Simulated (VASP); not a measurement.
## Na: 7 runs along one coordinate

System: Na (I4/mmm, 1 atom in the cell).
Method: Kohn-Sham DFT of a periodic cell, PBE, VASP PAW PBE potentials, recommended, no spin polarisation (VASP 6.6.1).

The 7 runs differ only in the geometry, by an even scaling of the cell at fixed fractional positions. The structure derives from a Materials Project entry.

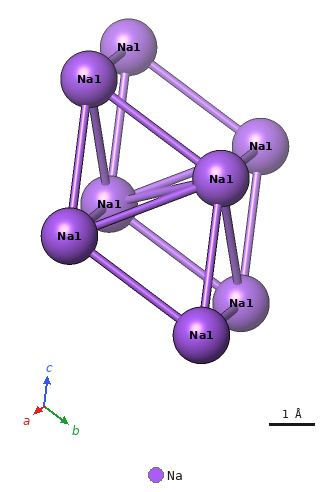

Figure 1. The structure of run 4 (ball-and-stick view of the cell of the calculation, seen slightly off an axis; atoms are numbered from 1 in the order of the input).

**INCAR of run 4**
```
PREC = Accurate
ENCUT = 520
EDIFF = 1E-7
ISMEAR = -1
SIGMA = 0.05
LREAL = False
LASPH = True
NELM = 100
ALGO = Normal
ISIF = 2
LWAVE = False
LCHARG = False
GGA = PE
NBANDS = 10
```

**KPOINTS of run 4**
```
regular mesh
0
Gamma
  10 10 10
```

**POSCAR of run 4**
```
Na
1.0
   -1.8882910800      1.8882910800      2.6372766800
    1.8882910800     -1.8882910800      2.6372766800
    1.8882910800      1.8882910800     -2.6372766800
Na
1
Direct
    0.0000000000      0.0000000000      0.0000000000
```

Command:
```bash
cat potpaw_PBE.64/Na_pv/POTCAR > POTCAR
mpirun -np 1 vasp_std > vasp.out
```

Run 6 has the same physical settings and fractional positions; its lattice vectors (Å) are:
```
  -1.913140    1.913140    2.671982
   1.913140   -1.913140    2.671982
   1.913140    1.913140   -2.671982
```

**Results, with one run withheld**

```tsv
run	volume per atom (Å³)	free energy per atom, from the lowest run given (meV)	pressure (GPa)
1	35.357	2.05	0.36
2	36.110	0.61	0.21
3	36.862	0.00	0.04
4	37.614	0.15	−0.12
5	38.367	0.98	−0.26
6	39.119	?	?
7	39.871	4.47	−0.50
```

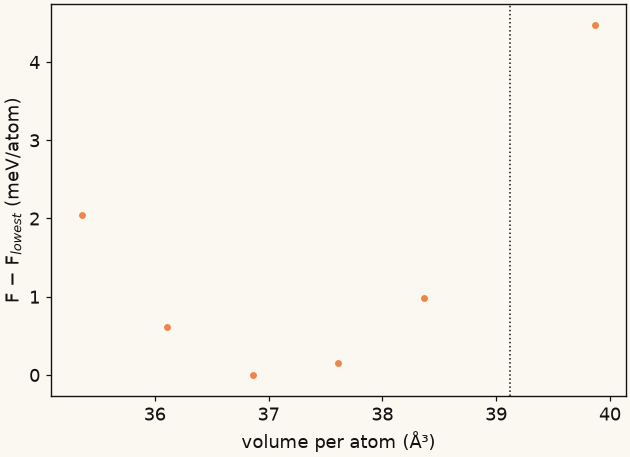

Figure 2. Free energy per atom of the runs given; the dotted line marks run 6.

Estimate the energy of run 6 from the others.

A cubic polynomial in V^(−2/3) (the Birch–Murnaghan form), fitted to the 6 runs given, misses them by under 0.01 meV per atom. With x = V^(−2/3) − 0.08955 Å⁻², it reads F = 0.003904 − 185.72 x + 2.4864e+05 x² − 5.1662e+05 x³ (meV per atom). At run 6 it gives 2.44 meV per atom, and the run itself gives 2.44. The slope of the fit gives a pressure −dF/dV of −0.37 GPa there, and the run prints −0.38 GPa. The fit has its minimum at 37.084 Å³ per atom, where V d²F/dV² gives 7.7 GPa. Cell shape and fractional positions are held, so this is the stiffness under even scaling; the relaxed bulk modulus wasn't computed.

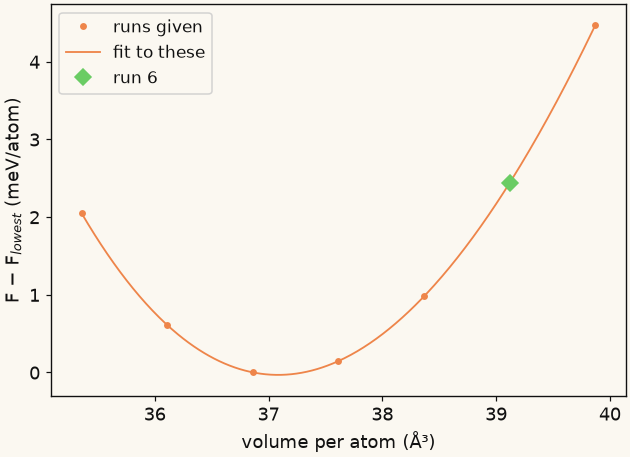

Figure 3. The fit and the withheld run.

**OSZICAR and lines of OUTCAR (run 6)**
```
N       E                     dE             d eps       ncg     rms          rms(c)
DAV:   1     0.261310863694E+02    0.26131E+02   -0.38190E+03  2040   0.575E+02
DAV:   2    -0.760976661883E+00   -0.26892E+02   -0.26753E+02  2108   0.140E+02
DAV:   3    -0.130692904413E+01   -0.54595E+00   -0.54538E+00  2450   0.221E+01
DAV:   4    -0.131181817597E+01   -0.48891E-02   -0.48886E-02  2404   0.211E+00
DAV:   5    -0.131189633894E+01   -0.78163E-04   -0.78162E-04  2340   0.262E-01    0.200E-01
DAV:   6    -0.131157996151E+01    0.31638E-03   -0.46063E-04  2440   0.258E-01    0.135E-01
DAV:   7    -0.131134992903E+01    0.23003E-03   -0.97262E-04  2272   0.313E-01    0.156E-02
DAV:   8    -0.131134170303E+01    0.82260E-05   -0.48670E-05  2488   0.115E-01    0.268E-03
DAV:   9    -0.131134221514E+01   -0.51211E-06   -0.22501E-07  2326   0.393E-03    0.114E-03
DAV:  10    -0.131134235635E+01   -0.14122E-06   -0.69568E-08  2332   0.200E-03    0.240E-04
DAV:  11    -0.131134232719E+01    0.29161E-07   -0.12712E-09  1252   0.345E-04
   1 F= -.13113423E+01 E0= -.13086067E+01  d E =-.547129E-02
[... from OUTCAR:]
  free energy    TOTEN  =        -1.31134233 eV
  energy without entropy =       -1.30587104  energy(sigma->0) =       -1.30860668
 E-fermi :   0.0989     XC(G=0):  -6.3635     alpha+bet : -4.4594
  free  energy   TOTEN  =        -1.3113423272 eV
  energy  without entropy=       -1.3058710356  energy(sigma->0) =       -1.30860668
```

Wall times: PBE single point, 13 s; PBE equation of state (6 runs), 12 to 19 s each. They ran on one MPI rank of Intel Xeon Platinum 8559C (Emerald Rapids). Each time covers all that its run computed. The hosts were shared with other jobs, which can slow a run.
